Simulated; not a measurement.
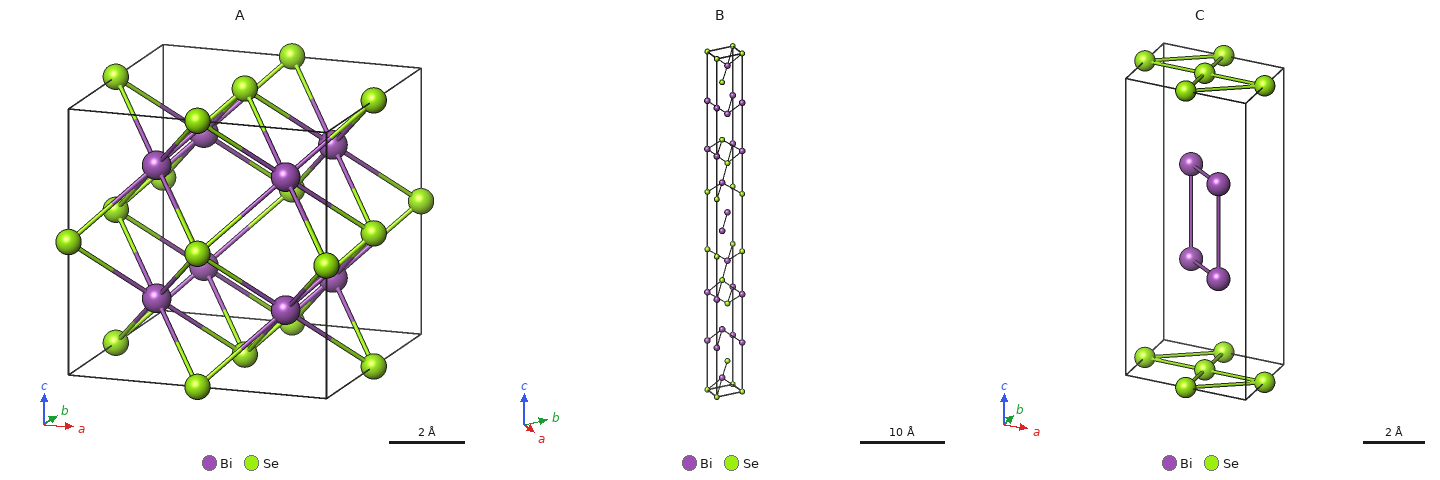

Three structures of Bi4Se3, each relaxed to rest (conventional cells in solid outline, small ones repeated, each panel with its own scale). Method: DFT PBE, scalar-relativistic, plane waves, PAW, without spin polarisation.

What are the structures shown?

Answer. A: 14 atoms a cell on a body-centred cubic lattice, Im-3m; B: 21 atoms a cell on a rhombohedral (trigonal R) lattice, R-3m; C: 7 atoms a cell on a primitive hexagonal lattice, P6/mmm.

Rank them by energy, lowest first.

Answer. B, then A (+302 meV/atom) and C (+483 meV/atom), energies at zero smearing.

Collect the results in a table.

Answer.
| panel | structure | E − E(lowest) (meV/atom) | volume (Å³/atom) | gap (eV) |
| --- | --- | --- | --- | --- |
| B | R-3m | 0 | 31.9 | metal |
| A | Im-3m | 302 | 28.3 | metal |
| C | P6/mmm | 483 | 36.5 | metal |

Some of these may be structure types tried for this composition rather than known phases, and the most stable form need not be among them. Gaps are taken on the k-mesh or band path of each run.

Run times: 3 timed runs behind this (PBE cell relaxation; inputs of 7 atoms) took 86 s to 6.7 min of wall time each, on 1 to 4 threads of Arm Neoverse V2 or Intel Xeon Platinum 8259CL (Skylake/Cascade Lake). The hosts were shared, so the times are rough. The program was a development build.
